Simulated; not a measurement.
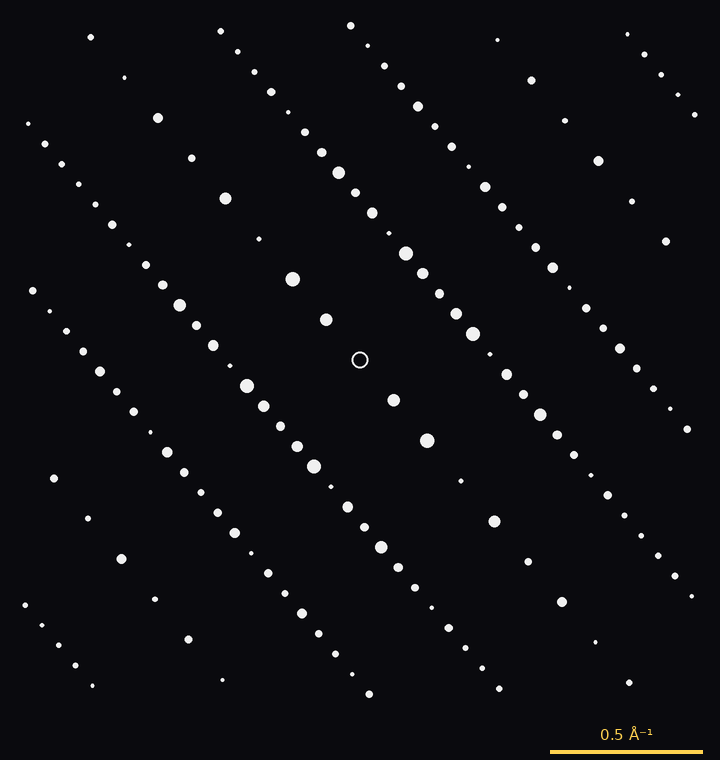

Computed electron diffraction pattern, 100 kV, single scattering only, B = 1 Å².

Phase: InCuO₂, space group P6_3/mmc (No. 194), a = 3.383 Å, c = 11.550 Å (hexagonal axes). Structure: the input geometry of an electronic-structure calculation (not necessarily at equilibrium).

| atom | site | symmetry | x | y | z |
| --- | --- | --- | --- | --- | --- |
| In | 2a | -3m. | 0.0000 | 0.0000 | 0.0000 |
| Cu | 2c | -6m2 | 0.3333 | 0.6667 | 0.2500 |
| O | 4f | 3m. | 0.3333 | 0.6667 | 0.0919 |

Question: Which low-index zone axis gives this pattern?

Answer: The spots form a rectangular net whose two shortest vectors correspond to d = 11.55 Å and 2.93 Å, 90.0° apart. They index as 0 0 1 (itself extinct) and 0 1 0, so the zone axis is ±[100] (or an equivalent direction of <100>).

The calculation behind this (8 atoms in its input) took 67 s (wall time) on 2 threads (processor not recorded). The program was a development build.
